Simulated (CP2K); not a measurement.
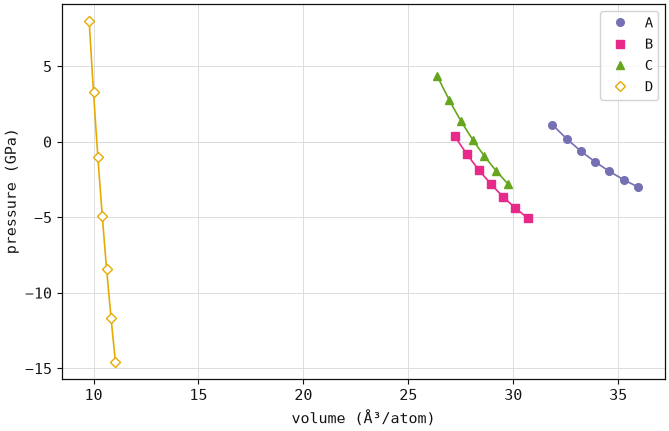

Plotted: pressure against volume, with one curve for each compound, for AgI, AlN, CdSe and HgSe (all in space group F-43m (No. 216)). The labels are replaced by letters.

Computed with CP2K 2026.2: DFT in Gaussian orbitals with a plane-wave density, no spin polarisation; energies at scaled volumes of the given cell, shape and fractions fixed, counted from the fit's minimum, third-order Birch-Murnaghan fit. Level: LDA.

```json
{"setting": "occupations", "value": "Fermi–Dirac"}
{"setting": "potentials", "value": "GTH PADE with UZH TZVP basis"}
{"setting": "density cutoff", "value": "6123 eV"}
```

**Which letter stands for which compound?**

A: AgI; B: CdSe; C: HgSe; D: AlN.

Caveats: spin-orbit coupling left out, heavy elements (HgSe).

Cost: 4 timed runs behind this (LDA equation of state; inputs of 2 atoms) took 2.3 to 4.3 min of wall time each, on one thread of various Arm Neoverse and Intel Xeon processors. The hosts were shared with other jobs.
